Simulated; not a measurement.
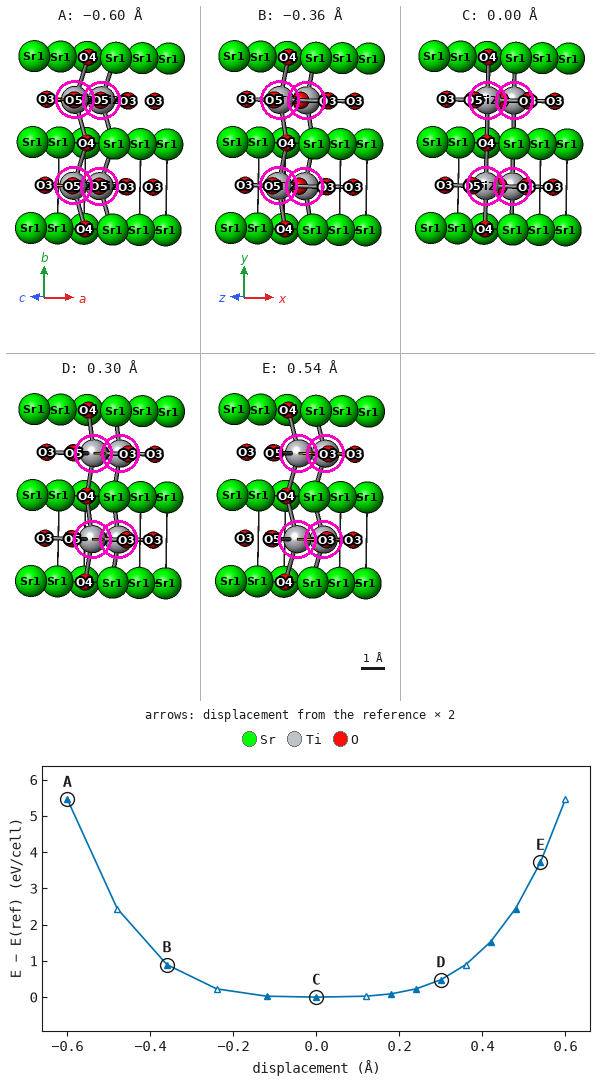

A crystal of SrTiO3 (Pm-3m): Ti2 (one in each cell of 5 atoms) is moved along Cartesian [1 0 0], all else fixed. The lettered frames are marked on the plot. Hollow markers are points alike by symmetry, not computed again. A ball-and-stick model of the cell of the calculation, repeated 1 × 2 × 2 with one cell outlined, seen along the c axis, with a slight tilt. The ringed atoms are those of the scanned coordinate. Orange arrows: displacements from the reference.

The calculation used DFT PBEsol, scalar-relativistic, plane waves, PAW. Set-up: plane-wave cutoff 420 eV; k-point mesh 8 × 8 × 8; occupations gaussian; smearing width 0.05 eV; no spin polarisation. Energies (free energies at the smearing named) are counted from the relaxed crystal.

Describe the profile.

The lowest computed point lies at the displacement 0.00 Å (0.00 eV/cell). At the ends of the scan the energy is 5.46 eV/cell (−0.60 Å) and 5.46 eV/cell (0.60 Å). The well is symmetric. At the highest point the shortest interatomic distance is 1.35 Å, against 1.95 Å in the reference. The distortion takes the space group from Pm-3m to P4mm.

The computed points:

```
displacement (Å)  E − E(ref) (eV/cell)
           −0.60                  5.46
           −0.48                  2.45
           −0.36                  0.90
           −0.24                  0.23
           −0.12                  0.03
            0.00                  0.00
            0.12                  0.03
            0.18                  0.09
            0.24                  0.23
            0.30                  0.48
            0.36                  0.90
            0.42                  1.53
            0.48                  2.45
            0.54                  3.72
            0.60                  5.46
```

Points that are alike by symmetry were computed once.

Cost: 10 of the runs behind this (PBEsol single point; inputs of 5 atoms) took 4.3 to 20 s of wall time each (median 11 s), on one thread of Arm Neoverse V1. Launch command: `dft run input.yaml --threads 1 --pin off --max-ram 2560MiB --backend cpu --events-out ev --progress --plain --runs-dir out`. The hosts were shared with other jobs. The program was a development build.
